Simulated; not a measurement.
The structure in question:

```
In P
1.0
     7.73375    0.00000    0.00000
     0.00000    5.46858    0.00000
     0.00000    0.00000   22.80031
In P
8 8
Direct
  0.25000 0.50000 0.37137
  0.75000 0.50000 0.37137
  0.50000 0.00000 0.45617
  0.00000 0.00000 0.45617
  0.75000 0.50000 0.55032
  0.25000 0.50000 0.55032
  0.00000 0.00000 0.62326
  0.50000 0.00000 0.62326
  0.25000 0.00000 0.37137
  0.75000 0.00000 0.37137
  0.50000 0.50000 0.45617
  0.00000 0.50000 0.45617
  0.75000 0.00000 0.54366
  0.25000 0.00000 0.54366
  0.00000 0.50000 0.62863
  0.50000 0.50000 0.62863
```

Before looking at a picture, describe the arrangement of atoms.

The material is InP. The cell comprises 8 formula units: 8 In, 8 P. The numbers of neighbours within bonding distance are In 4 to 6 (mean 5.0) and P 4 to 6 (mean 5.0). The bonds build InP layers parallel to (001).

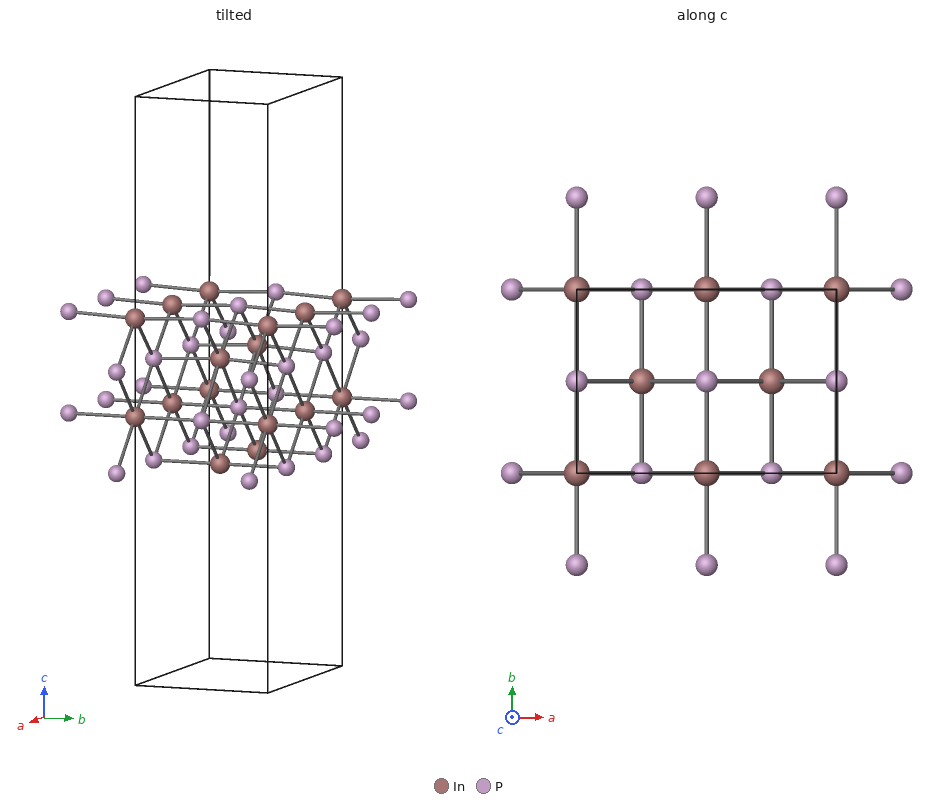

View slightly off an axis and along the c axis, drawn as a ball-and-stick model. The parallelepiped is the simulation cell. Some neighbours outside the box are added. Colours: indium brown, phosphorus pink.

Provenance: a structure as deposited in the Crystallography Open Database, from which, or from its relaxed cell, a slab was cut. The atoms were relaxed in a fixed cell with the program, DFT PBE+D3(BJ), scalar-relativistic, plane waves, PAW, but for eight held in place.

Some atoms were held in place while the others relaxed, and force components of up to 0.7 eV/Å remain on the held ones.

Time and hardware: a run of the PBE+D3(BJ) relaxation behind this (16 atoms in its input) took 87 s (wall time) on 4 threads of Intel Xeon Platinum 8259CL (Skylake/Cascade Lake), with a peak memory of 2.2 GiB. Command: `dft run input.yaml --threads 4 --pin off --max-ram 10240MiB --backend cpu --events-out ev --progress --plain --runs-dir out`. The host was shared with other jobs. The program was a development build.
